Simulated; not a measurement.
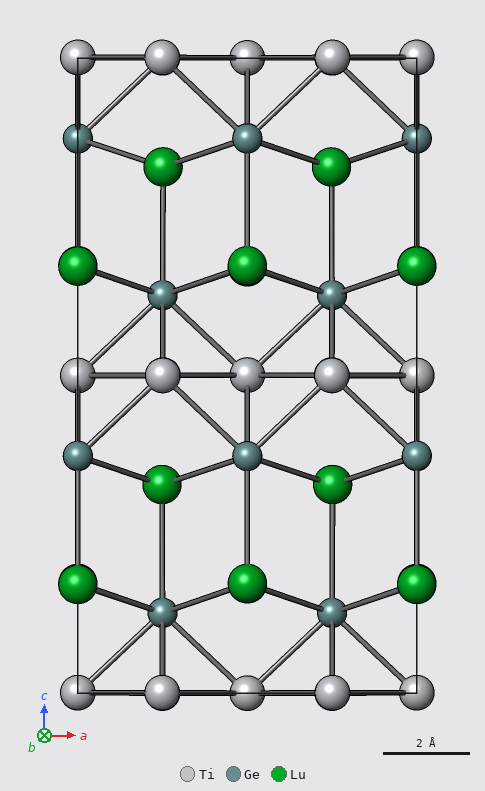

An orthographic ball-and-stick view of the structure, along the b axis. Lines trace the edges of the drawn cell (a repeat of the simulation cell).

Cell constants: a = 7.91 Å, b = 7.91 Å, c = 14.82 Å, α = 90.00°, β = 90.00°, γ = 90.00°.

The composition is Lu8Ti8Ge7.

Which atoms are bonded to Ge?

Each Ge has five Lu and four Ti (about 2.9 to 3.0 Å to Lu, 2.7 Å to Ti).

Describe the connectivity.

The bonds build a three-dimensional framework.

Origin of the cell: a structure listed in the Materials Project, repeated into a supercell with a point defect put in. The atoms were relaxed in a fixed cell with the program, DFT PBEsol, scalar-relativistic, plane waves, PAW.

The PBEsol relaxation behind this (23 atoms in its input) needed 4.5 min (wall time) on 8 threads of Arm Neoverse V2, with a peak memory of 4.7 GiB. The host was shared, and the program was a development build.
